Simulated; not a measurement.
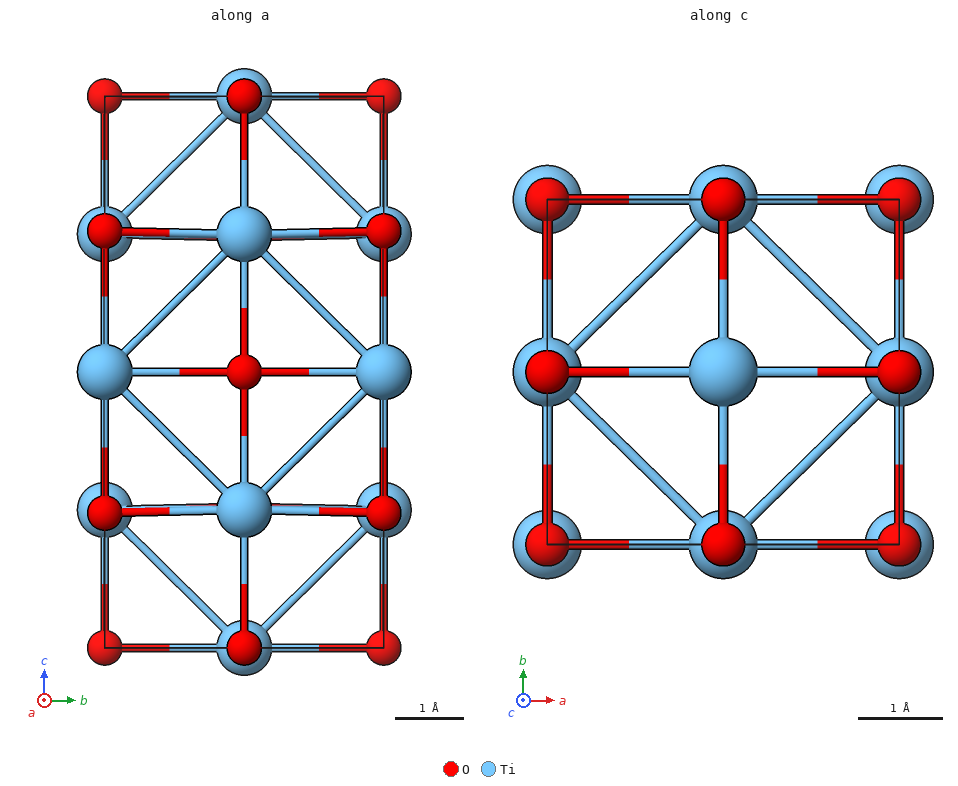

An orthographic ball-and-stick view of the structure, along the a axis and along the c axis. The outline marks the drawn cell (a repeat of the simulation cell).

Ti3O4, a = 4.21 Å, b = 4.12 Å, c = 8.16 Å, α = 90.00°, β = 90.00°, γ = 90.00°.

Computational set-up: unnamed code, DFT r2SCAN, scalar-relativistic, plane waves, PAW, a kinetic-energy cutoff of 500 eV, k-points about 0.15 Å⁻¹ apart, Gaussian smearing of 0.15 eV, no spin polarisation.

Is the electronic structure metallic or gapped?

Answer. No gap: in this calculation bands cross the Fermi level.

Which way would the volume go on relaxing?

Answer. The computed pressure is -4.4 GPa (stretched: it would shrink). The stress isn't hydrostatic: its largest component is 9.8 GPa in size.

The structure comes from a structure listed in the Materials Project. The cell was then strained or its atoms displaced on purpose. The program was used for an electronic-structure calculation on it.

At this level of theory the run's own cell isn't at rest (stretched, at -4 GPa), so its distances can differ from those at equilibrium, the more so the softer the solid.

Time and hardware: the r2SCAN single point behind this (7 atoms in its input) took 37 s (wall time) on 2 threads of Intel Xeon 6975P-C (Granite Rapids), with a peak memory of 1.5 GiB. Command: `dft run input.yaml --threads 2 --pin off --max-ram 5120MiB --backend cpu --events-out ev --progress --plain --runs-dir out`. The host was shared, and the program was a development build.
